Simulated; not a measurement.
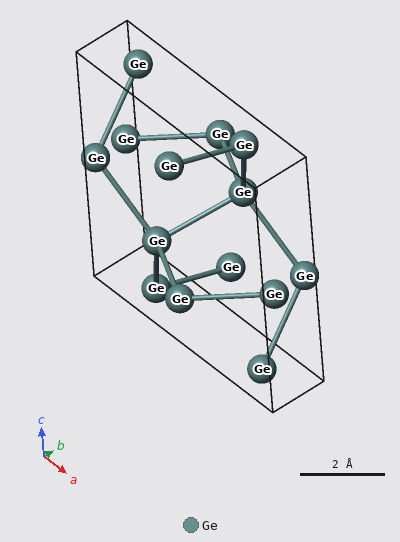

*The structure as given in the input (ball-and-stick view of the cell of the calculation, seen slightly off an axis).*

Ge: single-point calculation

System: Ge (P-1, 8 atoms in the cell).
Method: DFT LDA, scalar-relativistic, plane waves, PAW, PAW set soft_1, no spin polarisation.

The structure derives from a Materials Project entry. Figures and captions count atoms from 1; the log counts them from 0 in places.

## Log
```
Warning: [file] the record states the generating functional pbe (its physics header spells it `PBE`), which answers neither for hamiltonian.xc's functional nor for the lda family's — results may be inconsistent (PPs are generated against a specific XC)
Engine: dft, aarch64-unknown-linux-gnu
Pseudopotentials: kind: paw
Pseudopotential: Ge, paw, valence charge 14, recommended cutoff 420 eV (normal), [file]
Functional definition: SPW92
  exchange = slater_x
  correlation = pw_c
Crystal: 8 atoms, lattice volume = 162.411 Å³
Basis set: ecut = 420 eV, 3159 PW (Γ)
Bands: 68, of which v1, the nominal top of the filled ones, is band 56 counted from 1 (55 counted from 0)
Symmetry: 2 space group operations
Space group: P-1 (ITA 2), of the structure as read, at distance tolerance 5.5e-5 Å
k-points: 260 of 512
Non-local potential: Ge, projectors of the file, l = 0: 2, l = 1: 2, l = 2: 3, l = 3: 1
PAW form: soft (Blöchl's): semilocal exchange-correlation on the pseudo side does not see the compensation charge
PAW frozen core: Ge, regenerated for the run's functional, and the local potential with it (the file was generated under x = pbe(κ = 0.804, μ = 0.2195149727645171), c = pbe(β = 0.06672455060314922))
PAW one-centre angular grid: Ge, 590 points (default); XC on 64 Gauss nodes
Initial density: superposition of atomic densities (chi_scale 0.1, normalization cell)
Initial wavefunctions: pseudopotential atomic-orbital guess
Functional: x = slater, c = lda
SCF iter   1: F=—  HF=-33725.189543 eV  |F-HF|=—  |Δ(HF+E_count)|=         —  Δρ=3.33e-2  dr2=1.53e0  ethr=3.10e-3  ⟨swp⟩=5.9  Hψ=63300  notcnv=0
preconditioner: auto → Kerker (q_TF=auto, 2.564 Å⁻¹)  [metal: Δε(μ)=0.028 eV  Ē_g=22.516 eV  σ=0.150 eV  W_gap=0.11  n_scr=46 (ndim 8)  ℏωp=30.8 eV  f_vac=0.000  D(μ)=1.17/eV (n_scr^D=0)]
SCF iter   2: F=—  HF=-33724.999711 eV  |F-HF|=—  |Δ(HF+E_count)|=   1.90e-1  Δρ=2.13e-2  dr2=6.89e-1  ethr=1.37e-3  ⟨swp⟩=2.0  Hψ=22257  notcnv=0  defer=1003
SCF iter   3: F=—  HF=-33724.838154 eV  |F-HF|=—  |Δ(HF+E_count)|=   1.62e-1  Δρ=2.88e-3  dr2=1.89e-2  ethr=6.15e-4  ⟨swp⟩=2.0  Hψ=22784  notcnv=0  defer=1003
SCF iter   4: F=—  HF=-33724.830638 eV  |F-HF|=—  |Δ(HF+E_count)|=   7.52e-3  Δρ=1.85e-3  dr2=6.86e-3  ethr=1.69e-5  ⟨swp⟩=2.0  Hψ=27437  notcnv=0  defer=1007
SCF iter   5: F=—  HF=-33724.829429 eV  |F-HF|=—  |Δ(HF+E_count)|=   1.21e-3  Δρ=4.91e-4  dr2=4.28e-4  ethr=6.12e-6  ⟨swp⟩=2.0  Hψ=31158  notcnv=0  defer=1007
SCF iter   6: F=—  HF=-33724.829428 eV  |F-HF|=—  |Δ(HF+E_count)|=   7.75e-7  Δρ=9.36e-5  dr2=1.72e-5  ethr=3.82e-7  ⟨swp⟩=3.0  Hψ=32687  notcnv=0  defer=1007
SCF iter   7: F=—  HF=-33724.829458 eV  |F-HF|=—  |Δ(HF+E_count)|=   3.00e-5  Δρ=2.75e-5  dr2=1.28e-6  ethr=1.54e-8  ⟨swp⟩=2.0  Hψ=31687  notcnv=0  defer=1038
SCF iter   8: F=—  HF=-33724.829457 eV  |F-HF|=—  |Δ(HF+E_count)|=   1.31e-6  Δρ=1.34e-5  dr2=4.37e-7  ethr=1.14e-9  ⟨swp⟩=2.0  Hψ=31191  notcnv=0  defer=1039
SCF iter   9: F=-33724.829457 eV  HF=-33724.829457 eV  |F-HF|=4.19e-8  |Δ(HF+E_count)|=   4.61e-8  Δρ=4.61e-6  dr2=8.71e-8  ethr=8.93e-11  ⟨swp⟩=11.8  Hψ=129219  notcnv=0
SCF 1 converged in 9 iterations: F = -33724.829457 eV  dr2 = 8.71e-8
  greatest PAW one-centre occupation: 0.998 electrons in one spin orbital (limit 2), on the Ge atom at site 7 (counted from 0), in its partial waves of l = 2
```

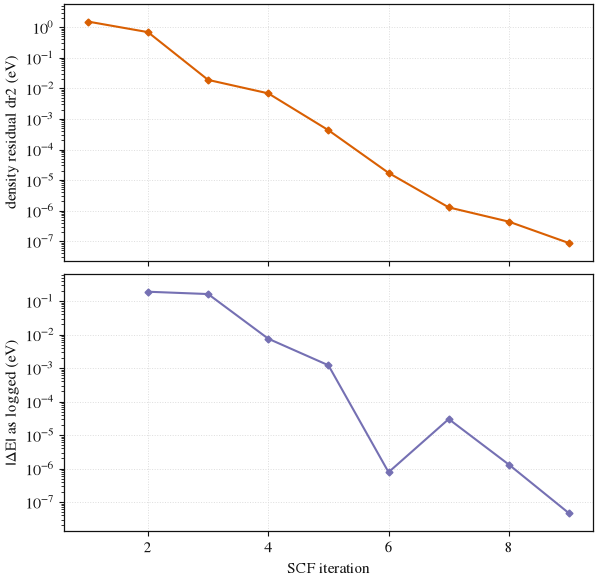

*Convergence of the self-consistent field: density residual dr2 and size of the energy change against the SCF iteration.*

The residual falls at every step.

```
SCF converged after 9 iterations
Free energy (F): -33724.829457 eV
Harris-Foulkes:  -33724.829457 eV  (|F-HF|=4.19e-8)
Internal energy: -33724.814722 eV  (E = F + TS)
E sigma→0 (E₀):  -33724.822089 eV
Entropy (-TS):   -0.014734 eV (-1.842 meV/atom)
Fermi energy:    9.587496 eV
--- Per-component energies (eV) ---
  E_band       = -1092.505787
  E_kinetic    = 748.289599
  E_local      = -16806.545691  (includes V_loc(G=0)·N_el)
  E_nonlocal   = 1763.663569
  E_hartree    = 8041.567250
  E_xc         = -573.900216
  E_vxc        = -528.149464  (∫ρ·V_xc dr)
  E_paw        = -15470.853583  (= ΣΔE_a)
  E_vpaw       = -2352.901343  (= ΣTr[D̂ρ^β])
  E_aug_tail   = 0.000124  (compensation charges beyond the density's cutoff)
  E_ewald      = -11442.302387
  E_core_change = 15.266612  (= ΣΔE_core)
  E_smearing   = -0.014734  (= −TS)
  E_closure    = -0.000000  (closes the sum)
  Σ components = -33724.829457   (vs F -33724.829457, Δ=0.00e0)
--- Forces (eV/Å), atoms counted from 1 ---
  atom   1  Ge     0.08026179     0.24194911    -0.19845290
  atom   2  Ge     0.04914441    -0.09566110     0.13695312
  atom   3  Ge     0.02346524    -0.11418532    -0.14137840
  atom   4  Ge     0.14497599     0.26264795     0.23204441
  atom   5  Ge    -0.08026179    -0.24194911     0.19845290
  atom   6  Ge    -0.04914441     0.09566110    -0.13695312
  atom   7  Ge    -0.02346524     0.11418532     0.14137840
  atom   8  Ge    -0.14497599    -0.26264795    -0.23204441
  max |Σ_I F_I| component: 2.78e-17 eV/Å
--- Stress (GPa, compression-positive) ---
        0.104947       0.023774       1.929970
        0.023774       0.135818       1.929647
        1.929970       1.929647       0.221099
  P = ⅓ Tr σ = 0.1540 GPa (1.540 kbar)
--- Band table (eV; the first three rows and the last of 260) ---
  k-point 0: bands = ["-15.4290", "-15.4078", "-15.4058", "-15.3958", "-15.3952", "-15.3949", "-15.3888", "-15.3878", "-15.3472", "-15.3469", "-15.3441", "-15.2838", "-15.2808", "-15.2712", "-15.2536", "-15.2447", "-15.2336", "-15.2327", "-15.2288", "-15.2190", "-15.2026", "-15.1956", "-15.1872", "-15.1856", "-15.1803", "-15.1790", "-15.1490", "-15.1474", "-15.1359", "-15.1320", "-15.1287", "-15.1237", "-15.1178", "-15.1137", "-15.1021", "-15.1019", "-15.0898", "-15.0347", "-15.0328", "-15.0322", "-3.6075", "0.1333", "0.5770", "0.7395", "0.8974", "2.5462", "2.5470", "2.5724", "4.9163", "4.9181", "5.8208", "5.8407", "5.8562", "8.2268", "8.2326", "8.7698", "11.2108", "11.2358", "11.2761", "13.3057", "13.5262", "13.7572", "14.2702", "14.5465", "14.7833", "16.3273", "16.4226", "16.5319"]
  k-point 1: bands = ["-15.4281", "-15.4102", "-15.4062", "-15.3955", "-15.3936", "-15.3925", "-15.3867", "-15.3839", "-15.3466", "-15.3444", "-15.3396", "-15.2889", "-15.2833", "-15.2791", "-15.2549", "-15.2478", "-15.2350", "-15.2300", "-15.2272", "-15.2219", "-15.2065", "-15.2022", "-15.1966", "-15.1819", "-15.1781", "-15.1616", "-15.1528", "-15.1500", "-15.1430", "-15.1319", "-15.1273", "-15.1228", "-15.1119", "-15.1098", "-15.1027", "-15.0985", "-15.0871", "-15.0364", "-15.0336", "-15.0333", "-3.5168", "-0.0686", "0.4045", "0.5032", "0.9360", "2.4430", "2.7397", "2.8705", "4.7917", "5.0679", "6.0686", "6.1834", "6.3003", "7.7880", "7.9832", "8.6019", "11.1676", "11.6785", "11.7777", "12.7484", "12.7846", "13.1887", "14.2705", "14.7342", "14.9063", "15.5995", "15.7596", "15.9278"]
  k-point 2: bands = ["-15.4258", "-15.4132", "-15.4077", "-15.3933", "-15.3906", "-15.3874", "-15.3813", "-15.3729", "-15.3481", "-15.3399", "-15.3273", "-15.2985", "-15.2903", "-15.2874", "-15.2719", "-15.2504", "-15.2434", "-15.2339", "-15.2261", "-15.2197", "-15.2132", "-15.2038", "-15.1996", "-15.1796", "-15.1700", "-15.1653", "-15.1586", "-15.1490", "-15.1421", "-15.1340", "-15.1301", "-15.1173", "-15.1048", "-15.1013", "-15.0985", "-15.0926", "-15.0814", "-15.0409", "-15.0368", "-15.0351", "-3.2462", "-0.6512", "-0.0174", "0.2019", "1.1502", "2.1736", "3.1024", "3.5268", "4.7286", "5.5513", "6.4401", "6.8975", "7.0850", "7.3611", "7.4170", "8.6437", "10.4993", "11.0936", "12.0723", "12.5042", "12.6733", "13.1012", "13.5271", "13.6996", "14.8917", "15.1596", "15.2301", "16.2095"]
  k-point 259: bands = ["-15.4309", "-15.4162", "-15.4106", "-15.3692", "-15.3663", "-15.3646", "-15.3592", "-15.3585", "-15.3494", "-15.3098", "-15.3087", "-15.3055", "-15.2972", "-15.2912", "-15.2888", "-15.2755", "-15.2681", "-15.2662", "-15.2408", "-15.2370", "-15.2285", "-15.2090", "-15.2027", "-15.2020", "-15.1971", "-15.1872", "-15.1596", "-15.1585", "-15.1567", "-15.1164", "-15.1099", "-15.1021", "-15.0824", "-15.0775", "-15.0661", "-15.0648", "-15.0632", "-15.0596", "-15.0530", "-15.0527", "-1.3981", "-1.3952", "-1.3898", "0.0774", "0.1621", "0.2386", "3.6457", "5.8840", "5.9978", "6.1113", "7.0253", "7.1062", "7.2007", "8.0013", "10.0140", "10.0506", "10.0980", "11.0722", "12.0422", "12.3157", "12.4607", "12.6467", "12.8951", "12.8996", "12.9689", "13.6068", "13.6619", "13.7110"]
```

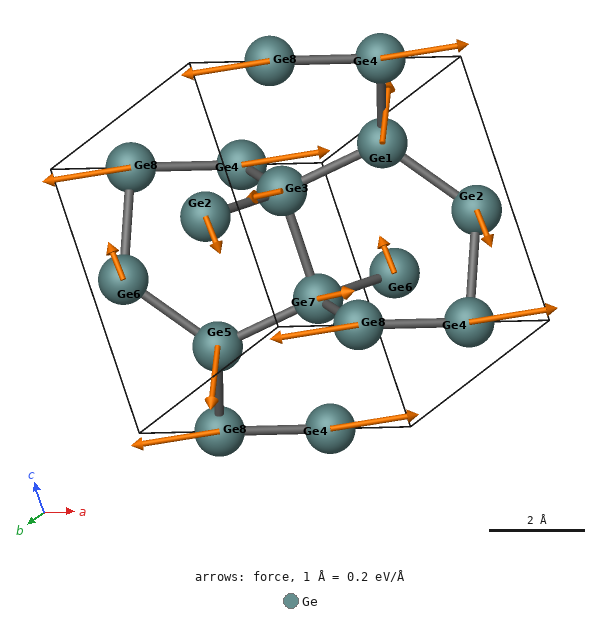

*Forces on the atoms as orange arrows (ball-and-stick view of the cell of the calculation, set on other vectors, seen at an oblique angle; atoms are numbered from 1 in the order of the input).*

The largest act on Ge4, Ge8 (0.38 eV/Å); Ge1, Ge5 (0.32 eV/Å); Ge3, Ge7 (0.18 eV/Å); Ge2, Ge6 (0.17 eV/Å). The geometry is not a stationary point of this energy.

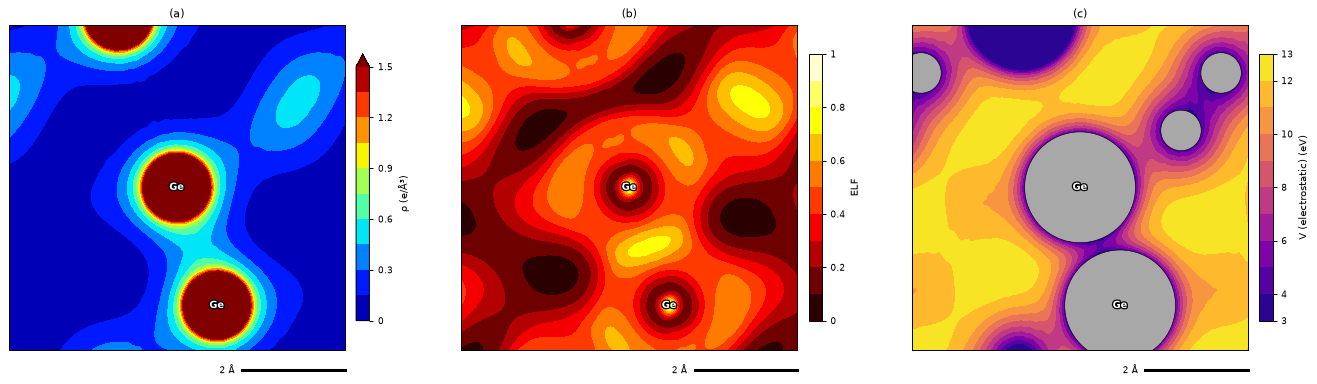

*(a) valence pseudo-density; (b) electron localisation function; (c) electrostatic potential energy of an electron on the (001) plane of the conventional cell. Grey discs, where drawn, cover atomic cores.*

The section cuts through Ge sites. Ge–Ge (2.43 Å): ρ at the midpoint is about 0.5 e/Å³; the ELF peaks at about 0.75 between the atoms (localised, shared-pair bonding). Away from the nuclei the density in this plane falls to 0.05 e/Å³ at its lowest. The strong features right at Ge lie inside the PAW spheres (semicore, d or f shells) and say nothing about bonding. Outside the cores the potential energy rises away from the atoms and is highest about 2.0 Å from the nearest atoms; outside the discs it spans about 10 eV, and its zero is arbitrary. In a PAW calculation such maps are meaningful between the atoms, not at the nuclei.

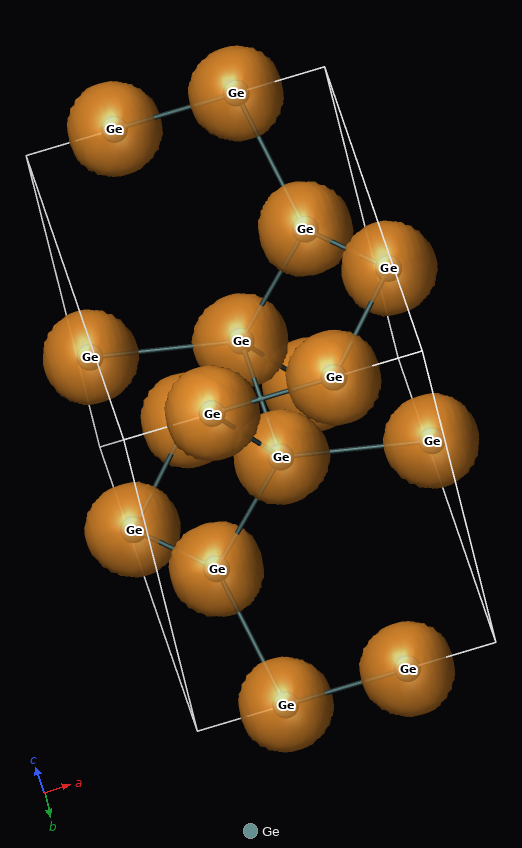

*Isosurface of the valence pseudo-density at 0.8 e/Å³ (orange), seen at an oblique angle. Sticks mark near contacts. The outline is the cell set on symmetry axes.*

At this value the density breaks into separate islands; it holds about 70 % of the electrons treated as valence (semicore included). It is pinched off along the Ge–Ge (2.39 Å), Ge–Ge (2.43 Å) and Ge–Ge (2.47 Å) contacts. On the grid the lowest density along these lines, outside the cores, is 0.54 e/Å³ (Ge–Ge, 2.39 Å), 0.5 e/Å³ (Ge–Ge, 2.43 Å) and 0.47 e/Å³ (Ge–Ge, 2.47 Å).

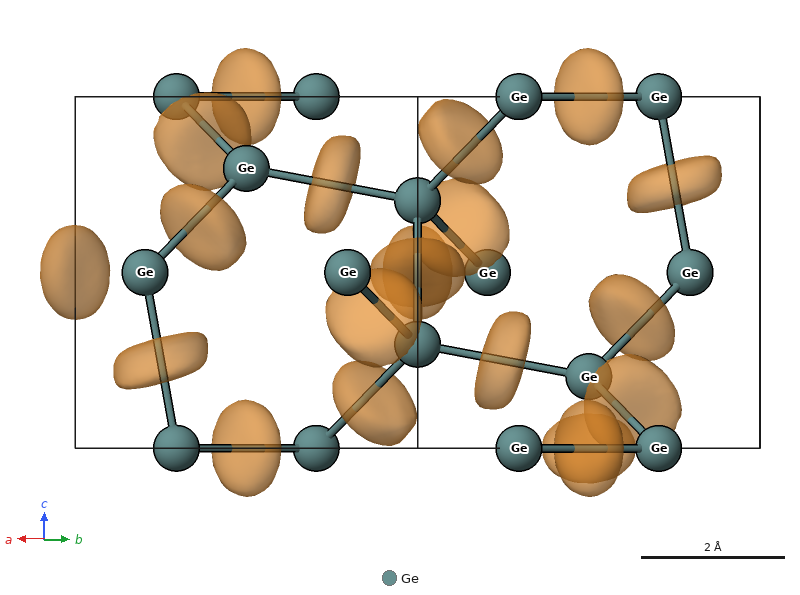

*Isosurface of the ELF at 0.6 (orange), seen along [110]. Core shells and regions of very low density are left out. Sticks mark near contacts. The outline is the cell set on symmetry axes.*

The ELF exceeds this value in 16 regions between bonded Ge–Ge atoms (shared pairs), counted in one cell of 8 atoms.  Values along some short contacts: Ge–Ge (2.39 Å): the ELF peaks at about 0.75 between the atoms (a shared electron pair).

This output came from the following input.

## Input
```yaml
crystal:
  lattice:
    - [-3.4833464005, 3.3915663157, 3.4374563581]
    - [3.3915663157, -3.4833464005, 3.4374563581]
    - [3.4833464005, 3.4833464005, -3.5292364429]
  atoms:
    - { symbol: Ge, position: [0.5, 0.0, 0.7958727303] }
    - { symbol: Ge, position: [0.7958727303, 0.5, 0.0] }
    - { symbol: Ge, position: [0.0, 0.7958727303, 0.5] }
    - { symbol: Ge, position: [0.7041272697, 0.7041272697, 0.7041272697] }
    - { symbol: Ge, position: [0.5, 0.0, 0.2041272697] }
    - { symbol: Ge, position: [0.2041272697, 0.5, 0.0] }
    - { symbol: Ge, position: [0.0, 0.2041272697, 0.5] }
    - { symbol: Ge, position: [0.2958727303, 0.2958727303, 0.2958727303] }
basis:
  ecutwfc: 420
kpoints:
  mp_grid: { grid: [8, 8, 8] }
hamiltonian:
  xc: lda
  pseudopotentials: { kind: paw, paw: { folder: soft_1 } }
scf:
  occupations: { method: gaussian, width: 0.15 }
output:
  forces: true
  stress: true
  eigenvalues: true
  write_density: true
  write_potential: true
  elf: true
  volumetric_format: npy
```

Run as:
```bash
dft run input.yaml --threads 4 --pin off --max-ram 8192MiB --backend cpu --events-out ev --progress --plain --runs-dir out
```

## Summary

| quantity | value |
| --- | --- |
| outcome | converged |
| space group (tolerance 0.01 Å) | P-1 (2) |
| electrons treated | 112 |
| free energy | −33724.8295 eV |
| Fermi energy | 9.587 eV |
| gap on the k-point mesh | none (metallic) |
| pressure | 0.15 GPa |
| largest force (length of the vector) | 0.379 eV/Å |
| hardware | 4 threads of Arm Neoverse V1, 24 GiB of memory available, shared host |
| wall time | 69 s (CPU time 4.5 min) |
| peak memory | 1.9 GiB |

## Notes

Warnings of the run: the PAW datasets were made with another functional.
